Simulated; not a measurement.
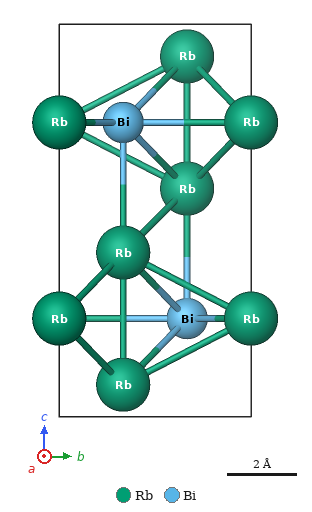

A crystal of Rb3Bi (built on the database_194 type), before the relaxation. Style: ball-and-stick. Shown: the cell of the calculation, along the a axis.

Case: structure listed in a database for this formula (P6_3/mmc, No. 194).

These are results of DFT PBE, scalar-relativistic, plane waves, PAW, not measurements.

The input:
```yaml
crystal:
  lattice:
    - [6.4821378065, 0.0, 0.0]
    - [-3.2410689033, 5.6136960113, 0.0]
    - [0.0, 0.0, 11.47857858]
  atoms:
    - { symbol: Rb, position: [0.33333333, 0.66666667, 0.91841525] }
    - { symbol: Rb, position: [0.66666667, 0.33333333, 0.41841525] }
    - { symbol: Rb, position: [0.0, 0.0, 0.25] }
    - { symbol: Rb, position: [0.66666667, 0.33333333, 0.08158475] }
    - { symbol: Rb, position: [0.0, 0.0, 0.75] }
    - { symbol: Rb, position: [0.33333333, 0.66666667, 0.58158475] }
    - { symbol: Bi, position: [0.66666667, 0.33333333, 0.75] }
    - { symbol: Bi, position: [0.33333333, 0.66666667, 0.25] }
basis:
  ecutwfc: 420
kpoints:
  mp_grid: { grid: [6, 6, 4] }
hamiltonian:
  xc: pbe
scf:
  occupations: { method: gaussian, width: 0.1 }
output:
  forces: true
  stress: true
  eigenvalues: true
relax:
  adjacent_minimum: "off"
  f_tol: 0.01
  max_steps: 80
  cell: { stress_tol: 0.05 }
```

Command:
```bash
dft run input.yaml --threads 1 --pin off --max-ram 2560MiB --backend cpu --events-out ev --progress --plain --runs-dir out
```

Q: Predict the outcome.

A: The largest moves relative to the cell, 0.015 Å, are those of Rb1, Rb2, Rb4 and Rb6. Rb2 goes along +c. Bi stays in place. The volume changes by +2.8 %, with a = b 6.482 → 6.538 Å (+0.9 %), c 11.479 → 11.594 Å (+1.0 %). Near-neighbour distances that change, for instance: Rb1–Rb6 3.866 → 3.936 Å, Rb1–Rb5 4.212 → 4.257 Å, Rb1–Bi7 4.212 → 4.257 Å, Rb3–Bi8 3.742 → 3.775 Å. The space group stays P6_3/mmc (No. 194). Over 2 accepted moves (3 points after the start) the energy falls by 1.2 meV per atom. Largest force component: 0.017 eV/Å at the start, 0.0022 eV/Å at the end. The pressure goes from 0.26 to 0.01 GPa. The SCF was repeated once at an unchanged geometry on a basis and grid sized afresh for the cell, which shifted the energy by less than 0.05 meV per atom at most. The run took 93 s on 1 thread of AMD EPYC 7B13 (Zen 3) (shared host), peak memory 0.79 GiB.

The end point in the same view:

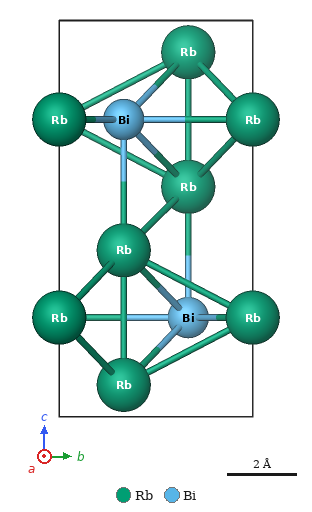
